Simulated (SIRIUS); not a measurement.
Input file:

```
{
  "control": {
    "processing_unit": "cpu",
    "std_evp_solver_name": "lapack",
    "gen_evp_solver_name": "lapack",
    "verbosity": 2,
    "print_forces": true,
    "ortho_rf": true,
    "use_second_variation": true,
    "rmt_max": 3.0,
    "num_bands_to_print": 18,
    "save_wf": true
  },
  "parameters": {
    "electronic_structure_method": "full_potential_lapwlo",
    "xc_functionals": ["XC_GGA_X_PBE_SOL", "XC_GGA_C_PBE_SOL"],
    "core_relativity": "dirac",
    "valence_relativity": "iora",
    "num_fv_states": 18,
    "smearing": "fermi_dirac",
    "smearing_width": 0.0018374661,
    "pw_cutoff": 20,
    "gk_cutoff": 3.5,
    "lmax_apw": 10,
    "lmax_rho": 8,
    "lmax_pot": 8,
    "num_mag_dims": 0,
    "auto_rmt": 0,
    "ngridk": [10, 10, 10],
    "shiftk": [0, 0, 0],
    "num_dft_iter": 80,
    "energy_tol": 1e-07,
    "density_tol": 1e-05,
    "use_symmetry": true
  },
  "settings": {"tol_ne": 1e-10},
  "iterative_solver": {"type": "exact"},
  "mixer": {"type": "anderson", "beta": 0.5, "max_history": 8},
  "unit_cell": {
    "lattice_vectors": [[5.1092180251, 0.0, 0.0], [0.0, 5.1092180251, 0.0], [0.0, 0.0, 5.1092180251]],
    "atom_types": ["As"],
    "atom_files": {"As": "As.json"},
    "atoms": {"As": [[0.5, 0.5, 0.5]]}
  }
}
```

Command:

```sh
OMP_NUM_THREADS=1 sirius.scf --input=sirius_start.json --output=start.json
OMP_NUM_THREADS=1 sirius.scf --input=sirius.json --output=output.json --task=1
```

Below, planes, directions and counts refer to the conventional cell (a = 2.70 Å, b = 2.70 Å, c = 2.70 Å, α = 90.00°, β = 90.00°, γ = 90.00°).

Space group Pm-3m; a cell that goes back to a database of computed crystals (as listed there, or changed since), not necessarily the ambient phase.

Computed with Kohn-Sham DFT of a periodic cell, PBEsol, all-electron FP-LAPW in SIRIUS 7.12.0.

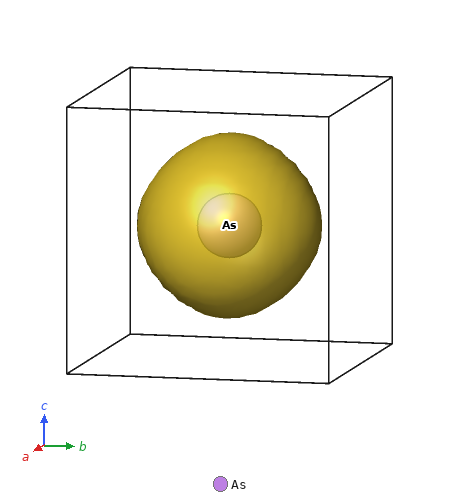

As. Isosurface of the total electron density at 0.6 e/Å³ (yellow), seen slightly off an axis.

> Which contacts does the surface bridge?

At this value the density breaks into separate islands. It bridges none of the near contacts. It is pinched off along the sampled As–As (2.70 Å) contacts. On the grid the lowest density along these lines, outside the cores, is 0.35 e/Å³ (As–As, 2.70 Å).

The PBEsol single point behind this took 16 s (wall time) on one thread of Arm Neoverse V2. The host was shared with other jobs.
